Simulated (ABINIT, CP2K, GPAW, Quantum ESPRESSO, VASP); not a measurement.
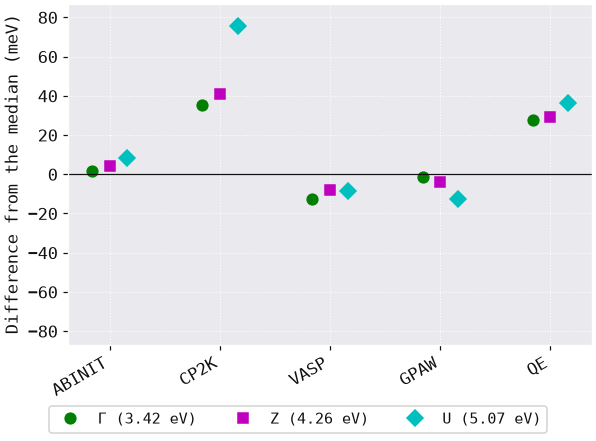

Lowest conduction level at each named k point, counted from the valence-band top at Γ, for HfO₂, space group Pnma (No. 62), 12 atoms in the cell; a = 5.56 Å, b = 3.33 Å, c = 6.50 Å, α = 90.00°, β = 90.00°, γ = 90.00°. Five programs ran PBE (no spin polarisation, no spin-orbit coupling) on the same cell and 5×8×4 k mesh. The plot shows each result less the median of the plane-wave runs, which the legend gives. In reduced coordinates of the cell that was run, Z is (0, 0, −0.5) and U is (0, −0.5, −0.5).

Question: What spread should one expect between these programs?

Answer: The plane-wave programs (Quantum ESPRESSO, GPAW, VASP and ABINIT) agree within 49 meV at these points; their potentials differ as well, also in the shells treated as valence. CP2K departs by up to +76 meV (at U).

| program | kind | valence electrons | Γ (eV) | Z (eV) | U (eV) |
| --- | --- | --- | --- | --- | --- |
| ABINIT | plane waves | 96 | 3.417 | 4.268 | 5.081 |
| CP2K | local basis | 96 | 3.451 | 4.305 | 5.148 |
| VASP | plane waves | 88 | 3.403 | 4.256 | 5.064 |
| GPAW | plane waves | 96 | 3.414 | 4.260 | 5.060 |
| Quantum ESPRESSO | plane waves | 96 | 3.443 | 4.293 | 5.109 |

Settings. JTH PAW PBE v2.0, 626 eV cutoff, Fermi-Dirac smearing of 0.05 eV (ABINIT 10.8.3 (patched build)). POTENTIAL_UZH Hf GTH-PBE-q12, O GTH-PBE-q6; TZVP-MOLOPT-PBE-GTH basis, Fermi-Dirac smearing of 0.05 eV (CP2K 2026.2). VASP PAW PBE potentials, release 64 (Hf_pv, O), 520 eV cutoff, Fermi-Dirac smearing of 0.05 eV (VASP 6.6.1). GPAW PAW data sets (gpaw-data 1.2.1), 800 eV cutoff, Fermi-Dirac smearing of 0.05 eV (GPAW 26.7.0). SSSP 1.3 efficiency PBE, 816 eV cutoff, Fermi-Dirac smearing of 0.05 eV (Quantum ESPRESSO).

Spin-orbit coupling is left out, which matters for Hf. LDA, GGA and most meta-GGA functionals understate gaps. The usual form of HfO2 is monoclinic. CP2K: the basis of atomic orbitals isn't converged, which shifts gaps and empty levels.

Wall times with 12 atoms in the input: PBE single point in Quantum ESPRESSO, 4.1 min on 2 MPI ranks (covers all that its run computed). The hosts were shared, so the times are rough. Quantum ESPRESSO was version 7.5.
